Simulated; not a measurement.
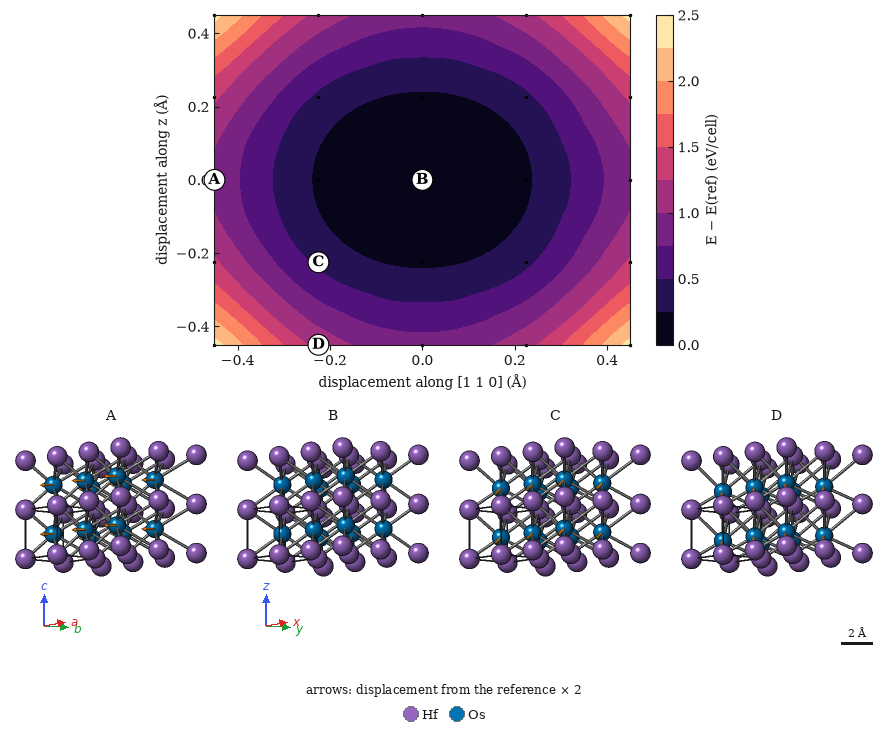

Crystalline HfOs (Pm-3m): the Os atom (one in each cell of 2 atoms) is moved over the plane of the Cartesian directions [1 1 0] and z, all else fixed. The map is interpolated between the computed points (dots). The lettered frames are marked on it. Style: ball-and-stick. Shown: the cell of the calculation, repeated 3 × 2 × 2 with one cell outlined, nearly along the normal of the scanned plane. Orange arrows: displacements from the reference.

Computed with DFT r2SCAN, scalar-relativistic, plane waves, PAW. Set-up: plane-wave cutoff 500 eV; k-point mesh 14 × 14 × 14; occupations gaussian; smearing width 0.15 eV; no spin polarisation. Energies (free energies at the smearing named) are counted from the cell as listed in its source, which wasn't relaxed.

Q: Describe the energy landscape.

A: In pairs of (displacement along [1 1 0] (Å); displacement along z (Å)): the lowest computed point lies at (0.000, 0.000) (0.00 eV/cell), the highest at (−0.450, −0.450), (0.450, 0.450), (0.450, −0.450), (−0.450, 0.450) (2.34 eV/cell).  Over the ranges scanned the energy rises by about as much along both axes. The frames lie at A (−0.450, 0.000): 0.94 eV/cell, B (0.000, 0.000): 0.00 eV/cell, C (−0.225, −0.225): 0.45 eV/cell, D (−0.225, −0.450): 1.17 eV/cell.

Run times: 9 of the runs behind this (r2SCAN single point; inputs of 2 atoms) needed 15 s to 2.7 min of wall time each (median 98 s), on one thread of Arm Neoverse V1 or Arm Neoverse V2. Launch command: `dft run input.yaml --threads 1 --pin off --max-ram 2560MiB --backend cpu --events-out ev --progress --plain --runs-dir out`. The hosts were shared with other jobs. The program was a development build.
